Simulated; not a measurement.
The coordinates of a crystal:

```
Zr O
1.0
     4.98318    0.00000    0.00000
     0.00000    4.98318    0.00000
     0.00000    0.00000    4.98318
Zr O
4 8
Cartesian
  0.0000 0.0000 0.0000
  0.0000 2.4916 2.4916
  2.4916 0.0000 2.4916
  2.4916 2.4916 0.0000
  1.2458 3.7374 3.7374
  1.2458 1.2458 3.7374
  1.2458 1.2458 1.2458
  1.2458 3.7374 1.2458
  3.7374 3.7374 1.2458
  3.7374 1.2458 1.2458
  3.7374 1.2458 3.7374
  3.7374 3.7374 3.7374
```

### Say what kind of structure these coordinates give.

The stoichiometry is ZrO$_{2}$. The symmetry is that of Fm-3m (No. 225), on a face-centred cubic lattice. The structure is of the kind named fluorite (CaF₂ type). The cell holds 12 atoms (4 Zr, 8 O), Z = 4. Zr is linked to eight O in a cubic arrangement at 2.16 Å. O bonds to four Zr in a tetrahedral arrangement at 2.16 Å. Some metal-metal contacts may not be counted. The bonds build a three-dimensional framework.

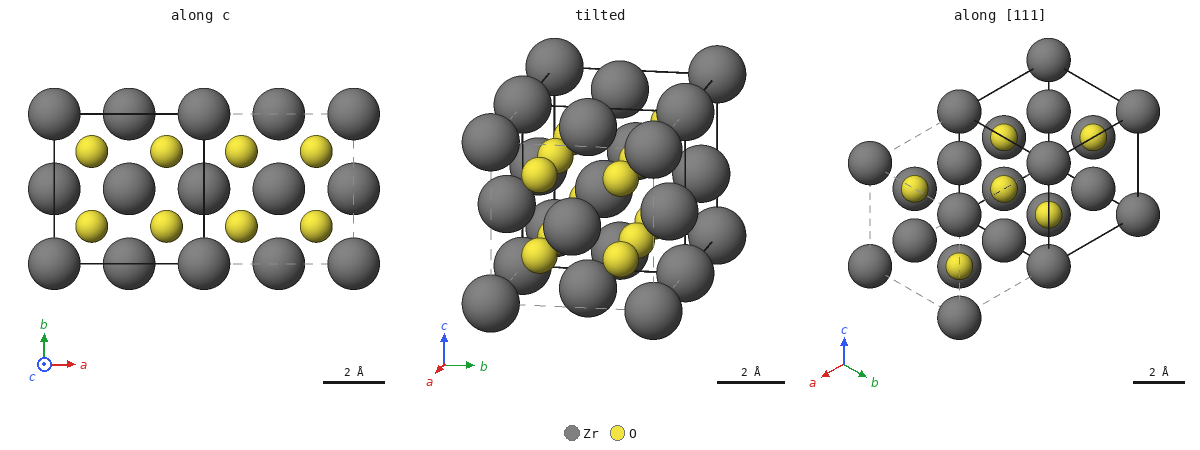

The figure gives a spheres-only picture of the atoms, viewed along the c axis, slightly off an axis and along [111]. The picture spans 2×1×1 cells, one conventional unit cell being drawn with solid lines. Colours: zirconium grey, oxygen yellow.

It goes back to a structure as deposited in the Crystallography Open Database. It was relaxed with DFT PBE, scalar-relativistic, plane waves, PAW under a constraint or pressure on the cell, so some stress remains.

At this level of theory the cell isn't at rest (compressed, at 22 GPa), so its distances can differ from those at equilibrium, the more so the softer the solid.

The PBE cell relaxation behind this (3 atoms in its input) took 4.1 s of wall time on one thread of Intel Xeon 6975P-C (Granite Rapids), with a peak memory of 0.33 GiB. The command was `dft run input.yaml --threads 1 --pin off --max-ram 3072MiB --backend cpu --events-out ev --progress --plain --runs-dir out`. The host was shared, so the time is rough. The program was a development build.
